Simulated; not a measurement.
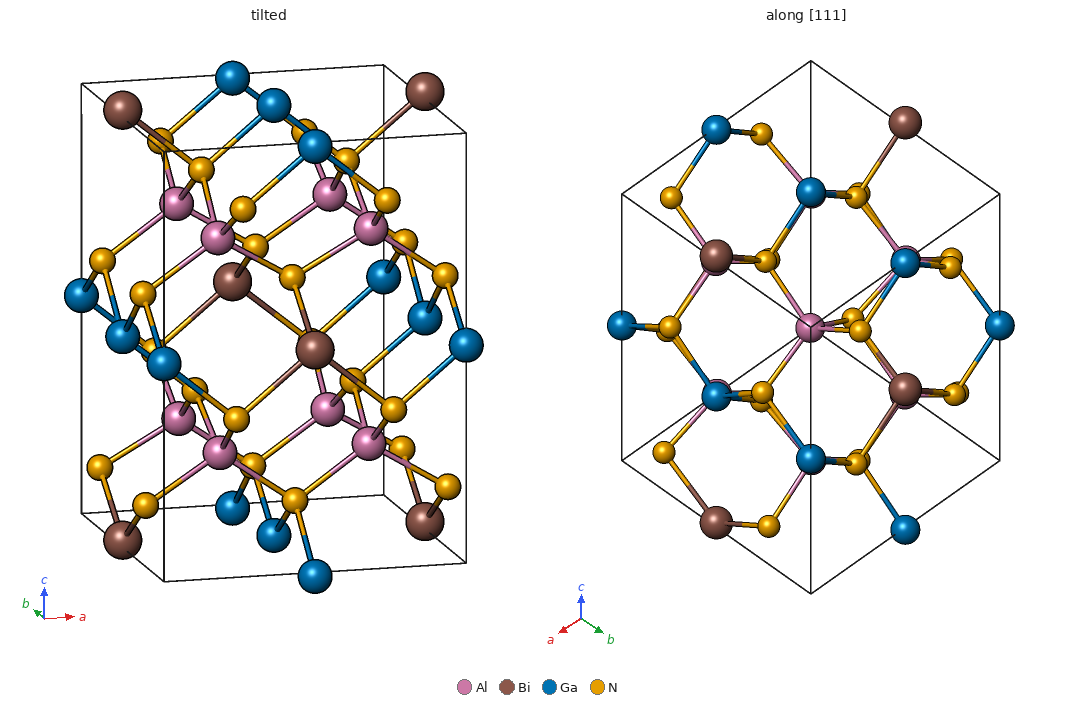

The image is a ball-and-stick drawing of a crystal, viewed slightly off an axis and along [111]. Lines trace the edges of the conventional unit cell. Cell: a = 6.337 Å, b = 6.337 Å, c = 8.926 Å, α = 90.00°, β = 90.00°, γ = 90.00°.

- The material is Al₄Ga₂BiN₈.
- The lattice is body-centred orthorhombic and the space group Imm2 (No. 44).
- One cell contains 8 Al, 4 Ga, 2 Bi, 16 N, 30 atoms in all.
- Al is coordinated by four N in a distorted tetrahedral arrangement at about 1.8 to 1.9 Å. Around each Bi lie four N in a tetrahedral arrangement at about 2.1 Å. The coordination shell of Ga holds four N in a distorted tetrahedral arrangement at about 1.9 Å.
- The numbers of neighbours within bonding distance are N 3 to 4 (mean 3.5).
- The bonds build a three-dimensional framework.

The model was built from a structure listed in the Materials Project, repeated into a supercell with a point defect put in. Later steps of the study changed the cell or its atoms. The atoms were relaxed in a fixed cell with DFT PBE, scalar-relativistic, plane waves, PAW.

Cost: a run of the PBE relaxation behind this (15 atoms in its input) took 26 s (wall time) on 4 threads of AMD EPYC 9R14 (Zen 4), with a peak memory of 0.75 GiB. Command: `dft run input.yaml --threads 4 --pin off --max-ram 8192MiB --backend cpu --events-out ev --progress --plain --runs-dir out`. The host was shared with other jobs. The program was a development build.
